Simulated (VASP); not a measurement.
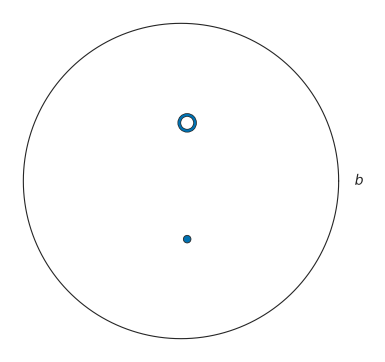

Stereographic projection: filled dots lie in the upper hemisphere, open rings in the lower. The c axis points at the viewer. The poles are all faces of one general form. Computed from the symmetry operations of a computed or model structure of composition Nb2O5.

> Which point group is this?

2 (C2), order 2, monoclinic system: one twofold axis.

> Which physical properties does it allow?

It is not centrosymmetric; polar, so pyroelectricity and piezoelectricity are allowed; it has proper rotations alone, so the crystal is chiral.

Time and hardware: the PBE single point behind this (7 atoms in its input) took 3.4 min of wall time on one MPI rank of Intel Xeon Platinum 8559C (Emerald Rapids). The host was shared with other jobs, which can slow a run.
